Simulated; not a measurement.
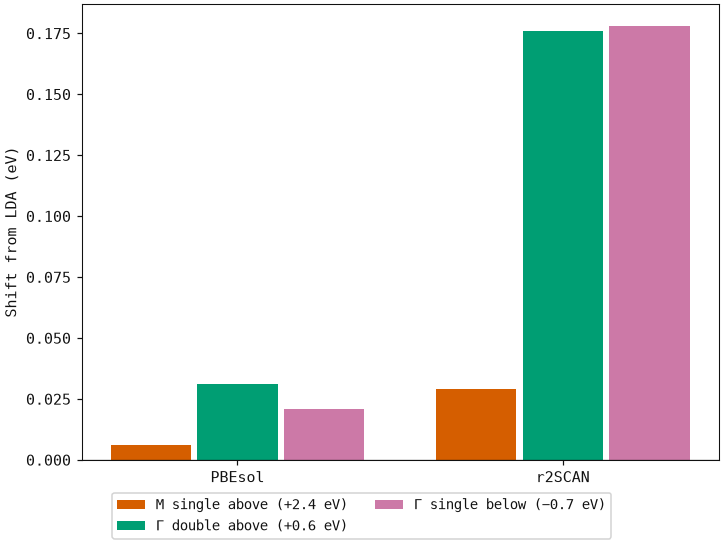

Levels near the Fermi level of NiAs-type HfN, space group P6_3/mmc, 4 atoms in the cell (a = 3.134 Å, c = 5.417 Å (hexagonal axes)), a metal, by three methods on one cell, as shifts from LDA. Each level is counted from the Fermi level of its run and named by k point, degeneracy (spin aside) and side; the legend gives its LDA energy. The cell is at −9 GPa in LDA.

Which method departs most from LDA, and how?

r2SCAN: it moves M single above by +0.03 eV, Γ double above by +0.18 eV and Γ single below by +0.18 eV. At these levels the other method stays within 0.03 eV of LDA.

```
method  M single above (eV)  Γ double above (eV)  Γ single below (eV)
   LDA                 2.37                 0.59                −0.74
PBEsol                 2.38                 0.63                −0.72
r2SCAN                 2.40                 0.77                −0.56
```

Settings. LDA: all-electron LAPW, 10×10×5 k mesh, Fermi-Dirac smearing of 0.05 eV. PBEsol: all-electron LAPW, 10×10×5 k mesh, Fermi-Dirac smearing of 0.05 eV. r2SCAN: all-electron LAPW, 10×10×5 k mesh, Fermi-Dirac smearing of 0.05 eV. No run carries moments or holds spin-orbit coupling.

Spin-orbit coupling is left out, which matters for Hf. The usual form of HfN is rocksalt. The Fermi levels are those of this mesh and smearing.

Wall time of the runs with 4 atoms in the input: LDA band structure, 27 s; PBEsol band structure, 27 s; r2SCAN band structure, 32 s. They ran on 2 threads of Arm Neoverse V1. Launch command: `dft run input.yaml --threads 2 --pin off --max-ram 8192MiB --backend cpu --events-out ev --progress --plain --runs-dir out`. The times give a sense of scale, and aren't a controlled comparison. The hosts were shared with other jobs. The program was a development build.
